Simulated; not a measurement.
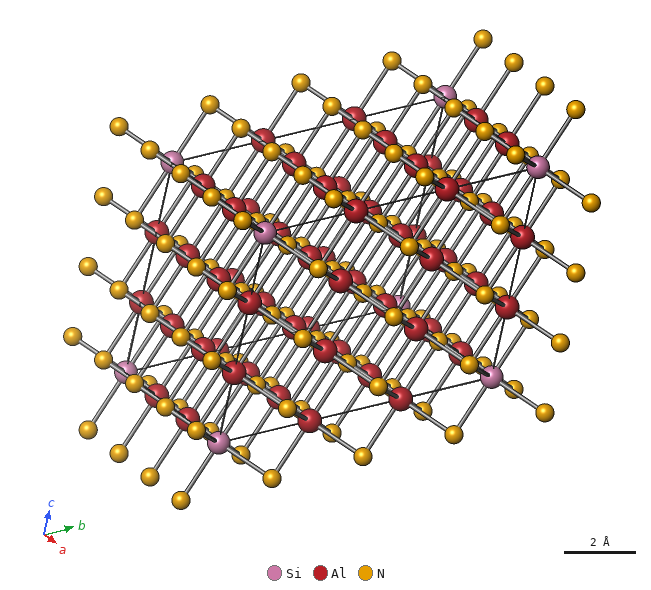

Drawn in the ball-and-stick manner and seen slightly off an axis. The simulation cell is outlined; an atom on or near a face, edge or corner is repeated at each equivalent position. A few atoms beyond the faces are included.

The cell is given by a = 8.35 Å, b = 8.35 Å, c = 8.35 Å, α = 60.00°, β = 60.00°, γ = 60.00°.

The composition is Al₂₆SiN₂₇.

> Which Bravais lattice does it have?

Face-centred cubic.

> What does the coordination shell of Si look like?

Each Si has six N in an octahedral arrangement at about 2.0 Å.

> What are the neighbours of Al?

Six N in an octahedral arrangement at about 2.0 Å.

> In how many dimensions do the bonds extend?

The bonds build a three-dimensional framework.

The structure comes from an entry, possibly a prediction, of the Crystallography Open Database, repeated into a supercell with a point defect put in. Earlier steps of the study may have refined or changed the cell and positions. It was run through an electronic-structure code as a DFT input.

At this level of theory the cell isn't at rest (compressed, at 32 GPa and force components up to 2.0 eV/Å), so its distances can differ from those at equilibrium, the more so the softer the solid.

Run time: the run behind this (54 atoms in its input) took 26 s (wall time) on one thread of Intel Xeon 6975P-C (Granite Rapids). The command was `dft run input.yaml --threads 1 --pin off --max-ram 3072MiB --backend cpu --events-out ev --progress --plain --runs-dir out`. The host was shared, so the time is rough. The program was a development build.
